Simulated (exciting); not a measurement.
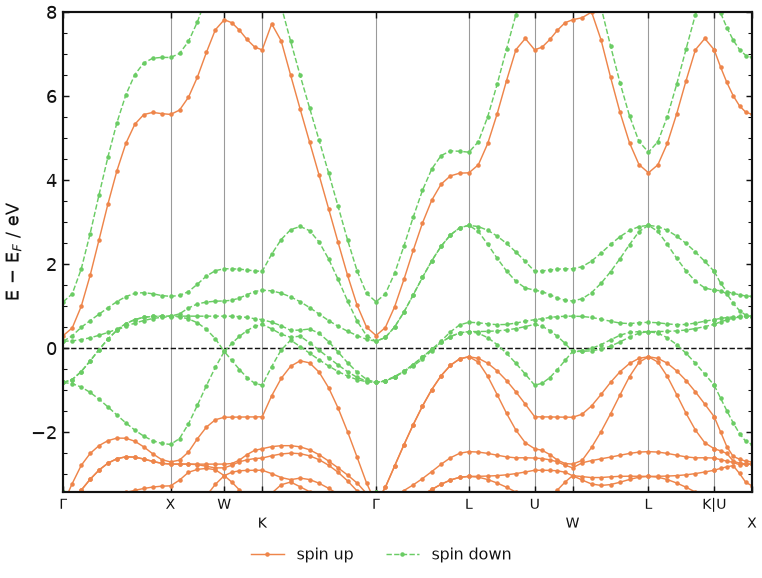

Band structure. Energies are counted from the Fermi level.

**Which Bravais lattice do the labels of the path belong to?**

A face-centred cubic lattice: the path Γ–X–W–K–Γ–L–U–W–L–K|U–X runs through the special points of its Brillouin zone.

System: rocksalt FeO, space group Fm-3m, 2 atoms in the primitive cell, volume scaled by a factor 0.96.

```cif
data_structure
_symmetry_space_group_name_H-M 'P 1'
_symmetry_Int_Tables_number 1
_cell_length_a 3.0070
_cell_length_b 3.0070
_cell_length_c 3.0070
_cell_angle_alpha 60.000
_cell_angle_beta 60.000
_cell_angle_gamma 60.000
_cell_volume 19.23
loop_
_atom_site_label
_atom_site_type_symbol
_atom_site_fract_x
_atom_site_fract_y
_atom_site_fract_z
_atom_site_occupancy
Fe1 Fe 0.00000 0.00000 0.00000 1
O1 O 0.50000 0.50000 0.50000 1
```

Level of theory: PBE, all-electron LAPW+lo, shipped species files, valence relativity iora*, collinear spin, ferromagnetic start, no spin-orbit coupling, 8×8×8 k mesh, Methfessel-Paxton smearing of 0.05 eV; code exciting.

**Metal or insulator? Look at both spins.**

A half-metal: spin-down bands cross the Fermi level, while the spin-up bands leave a gap of 0.50 eV along the path around it. The cell's moment is 4.0 μB, a whole number as a half-metal requires.

**On which lines of the path do bands cross the Fermi level?**

Bands cross the Fermi level on Γ–X, X–W, W–K, K–Γ, Γ–L, L–U, U–W, W–L and L–K, and not on U–X.

**Which levels at U lie nearest to the Fermi level?**

At U the nearest levels lie 0.88 eV below and 0.57 eV above the Fermi level.

The run ends ferromagnetic, with 4.00 μB a cell. A cell with one magnetic atom can't hold antiferromagnetic order, which such compounds often take. Semilocal functionals often make such compounds metallic where correlation or magnetic order opens a gap, which also shifts bond lengths. Bands are joined in order of energy, so crossings between the computed points show as kinks or gaps.

Time and hardware: the PBE band structure behind this (2 atoms in its input) took 93 s of wall time on one thread of AMD EPYC 7R13 (Zen 3). Launch command: `OMP_NUM_THREADS=1 exciting_smp`. The host was shared, so the time is rough.
